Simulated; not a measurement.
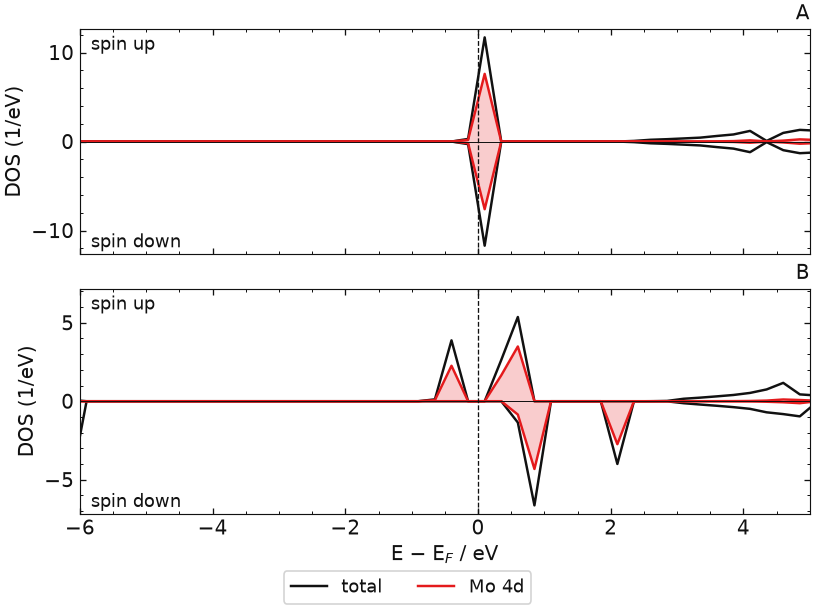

Spin-resolved densities of states of NaMoF₆, space group Fm-3m (No. 225), 8 atoms in the cell, a database entry, rescaled, in two magnetic states on the same cell (spin down negative; each from its own Fermi level; a run without spin polarisation is drawn as two equal halves). DFT with r2SCAN, PAW plane waves, U = 2.45 eV, J = 0.63 eV on Mo d, spin-polarised, 5×5×5 k mesh, 500 eV cutoff, Fermi-Dirac smearing of 0.021 eV.

> Which panel is which state: ferromagnetic and non-magnetic?

A is non-magnetic (metal); B is ferromagnetic (net moment 1.0 μB, local moments 1.1 μB in all, gap 0.68 eV). Unequal spin channels mark a net moment; equal ones mean that moments cancel or are absent.

> Which of these states is lowest in energy?

The ferromagnetic one; the non-magnetic state lies 64 meV an atom higher. Other orders weren't compared here.

The atoms aren't at rest in this cell (largest force 8.0 eV/Å), so the relaxed material can differ.

Time and hardware: of two timed runs behind this (inputs of 8 atoms), the shorter took 60 s of wall time and the longer 3.9 min, on one thread (processor not recorded). The program was a development build.
